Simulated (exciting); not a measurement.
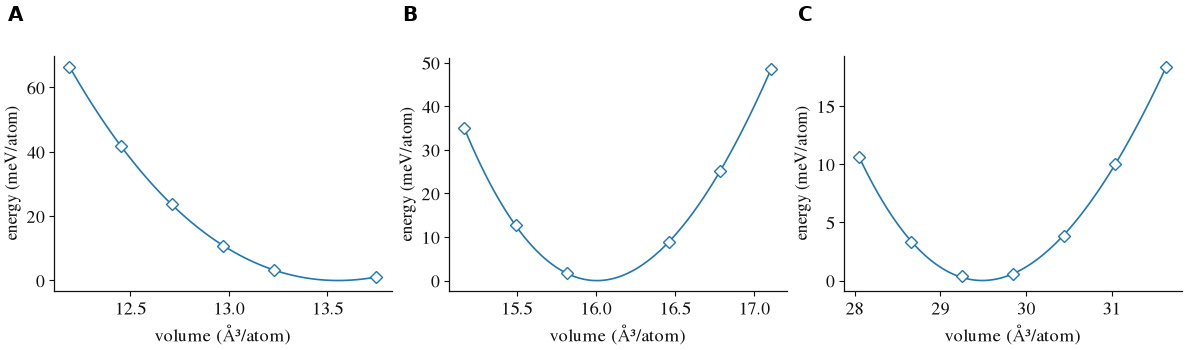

Each panel shows the energy against volume for one of these solids: CdO, Fm-3m (No. 225); Lu, Im-3m (No. 229); NbRu, Pm-3m (No. 221).

Computed with exciting sodium: all-electron LAPW DFT, no spin polarisation; energies at scaled volumes of the given cell, shape and fractions fixed, counted from the fit's minimum, third-order Birch-Murnaghan fit. Level: PBE.

Match the panels to the solids.

Answer. A is CdO (energy from 1.08 meV/atom to 66.45 meV/atom, V0 13.55 Å³/atom, B0 128 GPa); B is NbRu (energy from 1.72 meV/atom to 48.56 meV/atom, V0 16.01 Å³/atom, B0 232 GPa); C is Lu (energy from 0.42 meV/atom to 18.39 meV/atom, V0 29.49 Å³/atom, B0 43.7 GPa).

Run times: 19 of the runs behind this (PBE equation of state) needed 30 s to 1.7 min of wall time each (median 68 s), on one thread of various Arm Neoverse and Intel Xeon processors. The hosts were shared with other jobs.
